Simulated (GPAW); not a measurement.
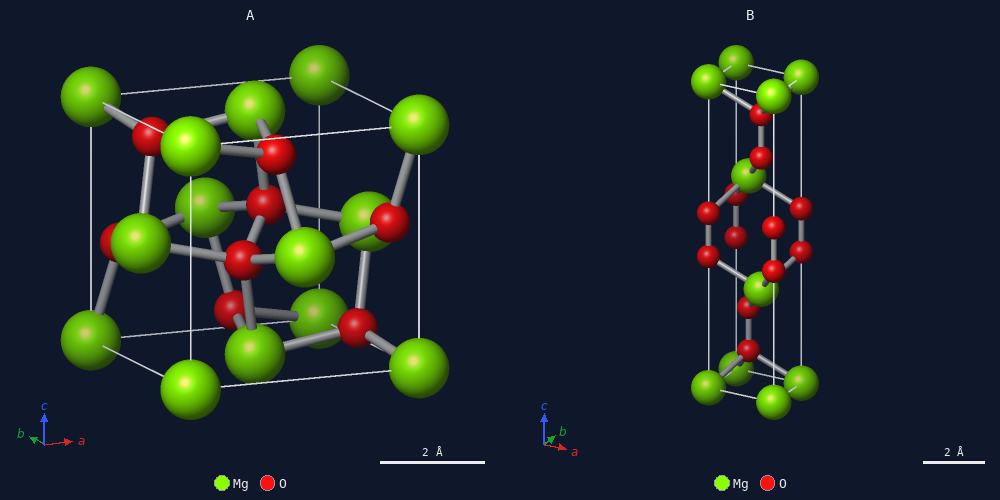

Two structures of MgO2, each relaxed (cell and atoms) at zero pressure; conventional cells in solid outline, small ones repeated, each panel with its own scale. Alike in all runs: GPAW 26.7.0; functional PBEsol; dispersion D3; potentials PAW data sets generated in the run's folder for this functional; cutoff 800 eV; occupations fermi-dirac, width 0.05 eV; no spin polarisation; no spin-orbit coupling.

Name the structure in each panel.

A: pyrite, Pa-3; B: 9 atoms a cell on a rhombohedral (trigonal R) lattice, R-3m.

Which of these is lowest in energy, and how far above it do the others lie?

A, then B (+79 meV/atom), static energies at zero smearing.

Collect the results in a table.

| panel | space group | E − E(lowest) (meV/atom) | volume (Å³/atom) | gap (eV) |
| --- | --- | --- | --- | --- |
| A | Pa-3 | 0 | 9.4 | 4.00 |
| B | R-3m | 79 | 9.9 | 2.64 |

The starts are database entries or structure types tried for this composition, and the most stable form need not be among them. Gaps are the least found among the computed k-points; where the band edges lie elsewhere, the true gap is smaller, at times by an eV.

Caveat: the grids may change between steps; semilocal functionals give gaps below the measured ones.

Of two timed runs behind this (PBEsol+D3 cell relaxation; inputs of 3 to 12 atoms), the shorter needed 4.9 min of wall time and the longer 6 min, on one thread of Arm Neoverse V1. The hosts were shared with other jobs, which can slow a run.
